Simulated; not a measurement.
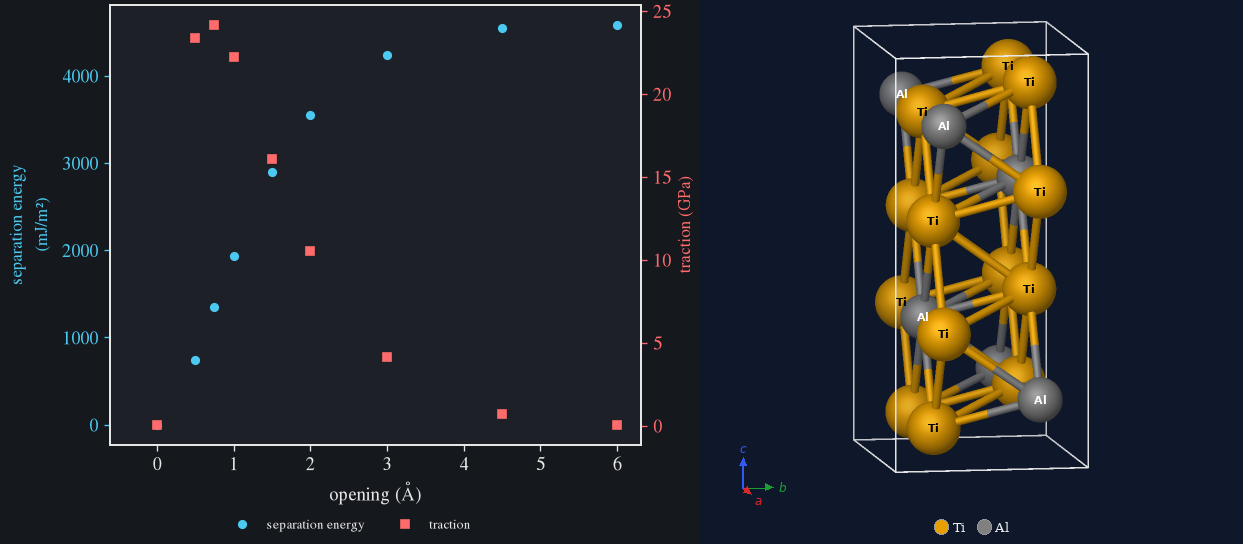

The figure shows the separation energy and traction against opening for Ti₃Al, space group P6_3/mmc (No. 194). The cell is drawn beside the plot.

The given structure:
```xyz
16
Lattice="2.8439 -4.9258 0.0000 0.0000 0.0000 -4.6077 8.5317 4.9258 0.0000" Properties=species:S:1:pos:R:3 pbc="T T T"
Ti    8.5059    3.2987   -3.4558
Ti    5.6620   -1.6270   -3.4558
Ti    8.5059    1.6270   -1.1519
Ti    2.8181    1.6270   -1.1519
Ti    9.9536    0.7912   -3.4558
Ti    4.2658    0.7912   -3.4558
Ti    5.7136    1.6270   -1.1519
Ti    2.8697   -3.2987   -1.1519
Ti    5.7136    3.2987   -3.4558
Ti    2.8697   -1.6270   -3.4558
Ti    7.1097   -0.7912   -1.1519
Ti    1.4219   -0.7912   -1.1519
Al    7.1097    0.8210   -3.4558
Al    1.4219    0.8210   -3.4558
Al    7.1097    4.1048   -1.1519
Al    4.2658   -0.8210   -1.1519
```

Calculation: rigid opening of a crystal across a plane by lengthening cell vector c along the normal, one cut a cell, unrelaxed, by plane-wave density functional theory with PAW datasets, free energies less that of the undisturbed cell; scalar-relativistic. Level: PBEsol, no spin polarisation.

wave cutoff 420 eV; k mesh 7×9×4; occupations Gaussian; smearing width 0.15 eV; k shift (0, 0, 0) (mesh steps); start relaxed; height of the cut 0 (fraction of cell vector c).

The points at opening −0.30 Å, −0.15 Å and 0.25 Å are left out of the plot. What values does the calculation give there?

```
opening (Å)  separation energy (mJ/m²)  traction (GPa)
      -0.30                      489.1          -35.85
      -0.15                      110.2          -15.51
       0.25                      230.4           16.51
```

Cost: 12 of the runs behind this (PBEsol single point; inputs of 16 atoms) took 14 to 28 s of wall time each (median 18 s), on 2 threads of AMD EPYC 9R45 (Zen 5). Launch command: `dft run input.yaml --threads 2 --pin off --max-ram 5120MiB --backend cpu --events-out ev --progress --plain --runs-dir out`. The hosts were shared with other jobs. The program was a development build.
